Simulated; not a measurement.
**VS: density, localisation and related maps**

Input file:

```
crystal:
  lattice:
    - [5.817442576, 0.0, 0.0]
    - [0.0, 3.2209189516, 0.0]
    - [0.0, 0.0, 5.7973463497]
  atoms:
    - { symbol: V, position: [0.0135603919, 0.25, 0.8073824456] }
    - { symbol: V, position: [0.4864396081, 0.75, 0.3073824456] }
    - { symbol: V, position: [0.5135603919, 0.25, 0.6926175544] }
    - { symbol: V, position: [0.9864396081, 0.75, 0.1926175544] }
    - { symbol: S, position: [0.2159831898, 0.25, 0.4242590358] }
    - { symbol: S, position: [0.2840168102, 0.75, 0.9242590358] }
    - { symbol: S, position: [0.7159831898, 0.25, 0.0757409642] }
    - { symbol: S, position: [0.7840168102, 0.75, 0.5757409642] }
basis:
  ecutwfc: 420
kpoints:
  mp_grid: { grid: [8, 12, 8] }
hamiltonian:
  xc: pbe
scf:
  occupations: { method: gaussian, width: 0.1 }
output:
  forces: true
  stress: true
  eigenvalues: true
  write_density: true
  write_potential: true
  elf: true
  volumetric_format: npy
relax:
  adjacent_minimum: "off"
  f_tol: 0.01
  max_steps: 80
  cell: { stress_tol: 0.05 }
```

Run with:

```sh
dft run input.yaml --threads 1 --pin off --max-ram 2560MiB --backend cpu --events-out ev --progress --plain --runs-dir out
```

Below, planes, directions and counts refer to the conventional cell (a = 5.84 Å, b = 3.21 Å, c = 5.80 Å, α = 90.00°, β = 90.00°, γ = 90.00°).

The fields are those of the run's last geometry, not of the input's.

Space group Pnma; a structure taken from a database or generated by program, which may or may not match a known phase; computed without spin polarisation.

Method: DFT PBE, scalar-relativistic, plane waves, PAW.

In a PAW calculation such maps are meaningful between the atoms, not at the nuclei.

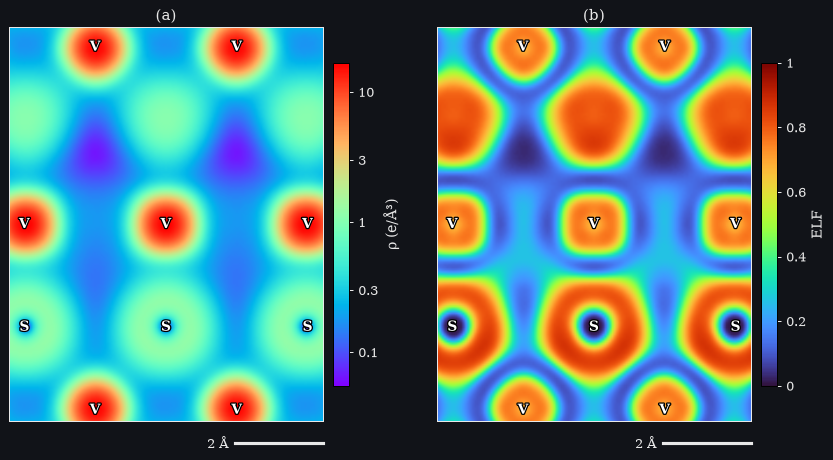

Figure 1. (a) valence pseudo-density; (b) ELF on the (101̄) plane of the conventional cell.

**What does the map show?**

- The section cuts through V and S sites.
- Atoms just off the plane (S, 0.7 Å away) can leave unmarked features too.
- V–S (2.33 Å): ρ is about 0.49 e/Å³ halfway; the ELF peaks at about 0.80 in the valence shell of S, 0.8 Å from its nucleus, and is about 0.35 at the midpoint.
- V–S (2.47 Å): the density is about 0.39 e/Å³ at the midpoint; the ELF peaks at about 0.85 in the valence shell of S, 0.8 Å from its nucleus, and is about 0.40 at the midpoint.
- Between the atoms the lowest density in this plane is 0.07 e/Å³.
- The features right at V lie inside the PAW spheres, where the map follows smoothed inner orbitals and isn't to be read closely.

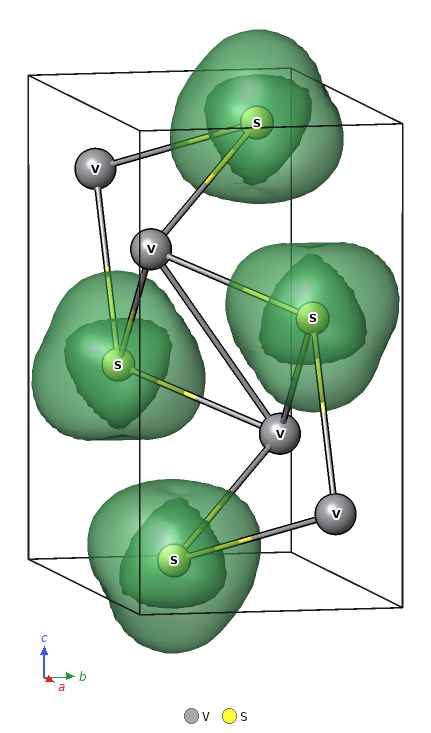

Figure 2. Isosurface of the electron localisation function at 0.75 (green), seen slightly off an axis. Core shells and regions of very low density are left out. Sticks mark near contacts.

**Identify the bonds, lone pairs and shells in this picture.**

The ELF exceeds this value in four regions wrapped around S (the valence shell of each), counted in one cell of 8 atoms. Any copies at cell faces, edges or corners count once. Along the contacts the grid gives the following. V–V (2.78 Å): the ELF is about 0.40 at the midpoint.

**Metal or insulator at this level of theory?**

It has no gap at the Fermi level in this calculation; for some compounds with open d or f shells that is a failure of the functional, or of the magnetic order tried, and not a property.

Cost: a run of the PBE cell relaxation behind this (8 atoms in its input) took 3.2 min on one thread of Intel Xeon 6975P-C (Granite Rapids), with a peak memory of 0.89 GiB. The host was shared, and the program was a development build.
